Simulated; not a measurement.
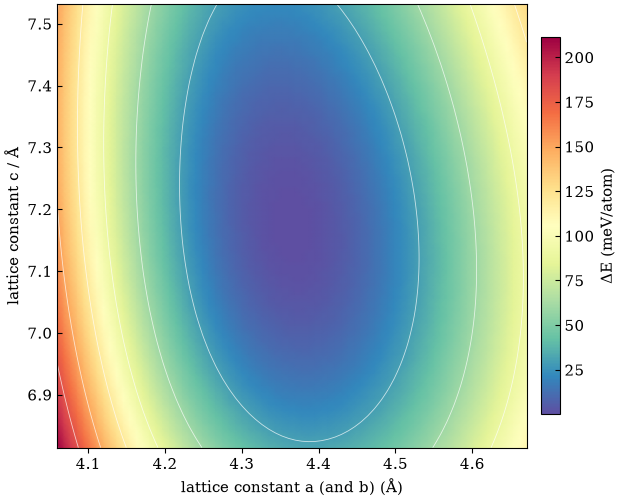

InAs (P6_3mc, No. 186; 4 atoms in the cell). The energy is mapped over the lattice constants a and c of the conventional cell. Coordinates scanned: (1) lattice constant a (and b); (2) lattice constant c. Nothing is relaxed (fractional coordinates fixed). The grid has 7 × 7 points. Points are written as (first, second). Energies are in meV/atom, from the lowest grid point. 5 points of the grid have a gap on the k-mesh. Computed with DFT PBE, scalar-relativistic, plane waves, PAW. Settings: cutoff 420 eV, k-mesh 12×12×6 in the order of the run's cell vectors, gaussian smearing 0.15 eV, no spin polarisation.

The picture shows a smooth colour map with a few white contour lines. Between grid points the surface is interpolated.

The lowest grid point is at (4.365 Å, 7.173 Å). No other kind of well shows on this grid. The highest grid point, (4.060 Å, 6.814 Å), lies 211 meV/atom above the lowest. Round the minimum the valley is somewhat tilted: raising lattice constant a (and b) shifts the best value of lattice constant c downwards (coupling k₁₂/√(k₁₁k₂₂) about 0.2).

The level of theory is changed to the program, DFT LDA, scalar-relativistic, plane waves, PAW; with it change the cell, relaxed at the new level (first cell vector 4.250 Å, before 4.365 Å); the new grid has 7 × 7 points, laid about the new relaxed structure. 7 points of the grid have a gap on the k-mesh.

What does this change do to the map?

The minimum (interpolated where it lies between grid points) moves from (4.365 Å, 7.173 Å) to (4.250 Å, 6.988 Å). The curvature at the minimum changes from about 10 to 12 eV/Å² along lattice constant a (and b) and from about 1.7 to 2 eV/Å² along lattice constant c (per cell).

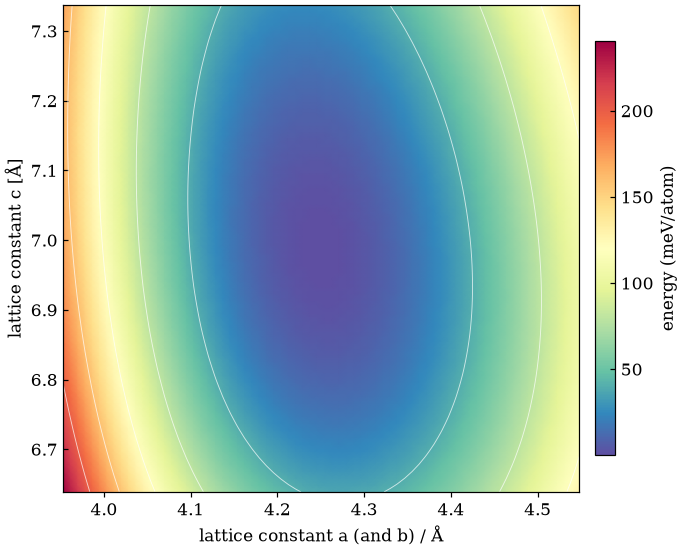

The map after the change, on a colour scale of its own. Drawn: a smooth colour map with a few white contour lines. Between grid points the surface is interpolated.

PAW datasets: the set soft_1.

Time and hardware: of two timed runs behind this (inputs of 4 atoms), the shorter took 13 min of wall time and the longer 24 min, on 2 threads of Arm Neoverse N1 or Arm Neoverse V1. Launch command: `dft run input.yaml --threads 2 --pin off --max-ram 4096MiB --backend cpu --events-out ev --progress --plain --runs-dir out`. The hosts were shared with other jobs. The program was a development build.
